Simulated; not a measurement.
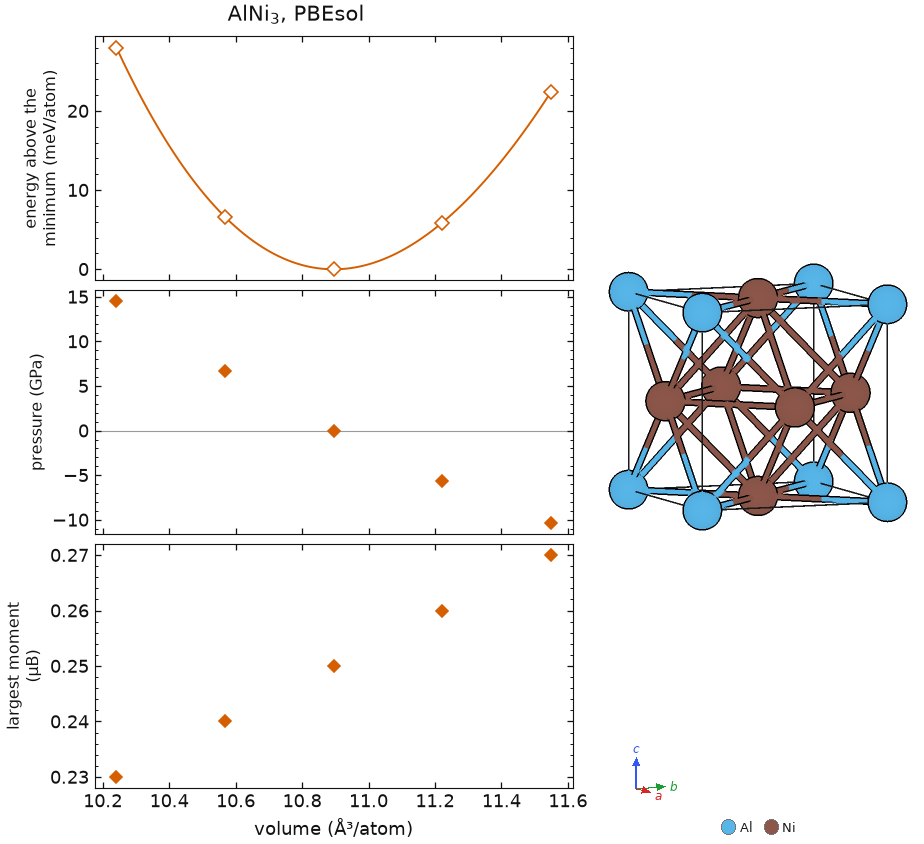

The figure shows the energy above the minimum, pressure and largest moment against volume for AlNi₃, space group Pm-3m (No. 221). The conventional cell is drawn beside the plot.

The given structure:
```xyz
4
Lattice="3.5191 0.0000 0.0000 0.0000 3.5191 0.0000 0.0000 0.0000 3.5191" Properties=species:S:1:pos:R:3 pbc="T T T"
Al    0.0000    0.0000    0.0000
Ni    0.0000    1.7595    1.7595
Ni    1.7595    0.0000    1.7595
Ni    1.7595    1.7595    0.0000
```

How it was computed, with an electronic-structure code: third-order Birch-Murnaghan fit to density functional energies at scaled volumes of the given relaxed cell, shape and atoms relaxed at each volume (as far as symmetry leaves them free); energies count from the fitted minimum; plane waves with PAW datasets, Γ-centred k mesh. Level: PBEsol, collinear spin.

- wave cutoff: 420 eV
- k mesh: 12×12×12
- occupations: Gaussian
- smearing width: 0.1 eV

What equilibrium volume and bulk modulus follow from the curve?

A third-order Birch–Murnaghan fit gives V0 = 10.90 Å³/atom, B0 = 204 GPa and B′ = 4.6.

How does the pressure vary with volume?

It falls from 14.50 GPa at volume 10.241 Å³/atom to −10.38 GPa at 11.549 Å³/atom, and changes sign near 10.89 Å³/atom.

What does the largest moment do across the range?

It rises from 0.23 μB at volume 10.241 Å³/atom to 0.27 μB at 11.549 Å³/atom.

Wall time of the runs with 4 atoms in the input, where recorded: PBEsol single point (4 runs), 16 to 17 s each on one thread of AMD EPYC 7R43 (Zen 3); PBEsol cell relaxation, 52 s on one thread of Intel Xeon 6975P-C (Granite Rapids). Each time covers all that its run computed. The hosts were shared, so the times are rough. The program was a development build.
